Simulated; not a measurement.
Read the following structure.

```
Y Rh
1.0
     3.34924    0.00000    0.00000
     0.00000    3.34924    0.00000
     0.00000    0.00000    3.34924
Y Rh
1 1
Cartesian
  1.6746 1.6746 1.6746
  0.0000 0.0000 0.0000
```

Question: What would you see if this were drawn?

Answer: Chemical formula YRh. The atoms follow space group Pm-3m (No. 221); the Bravais lattice is primitive cubic. It belongs to the family called caesium chloride (CsCl, B2) type. The cell comprises 1 formula unit: 1 Y, 1 Rh. Around each Y lie eight Rh in a cubic arrangement at 2.90 Å. Rh bonds to eight Y in a cubic arrangement at 2.90 Å. The bonds build a three-dimensional framework.

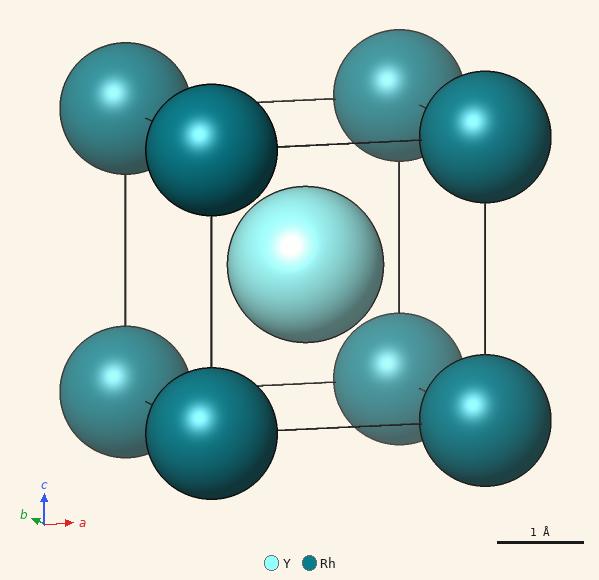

The image is a spheres-only drawing of a crystal, viewed slightly off an axis. Thin lines show the conventional unit cell, with boundary atoms drawn in all their periodic places.

Origin of the cell: a structure as deposited in the Crystallography Open Database. The cell was then strained or its atoms displaced on purpose. The program was used for an electronic-structure calculation on it.

At this level of theory the cell isn't at rest (compressed, at 10 GPa), so its distances can differ from those at equilibrium, the more so the softer the solid.

Timing: the run behind this (2 atoms in its input) took 20 s of wall time on one thread (processor not recorded). The program was a development build.
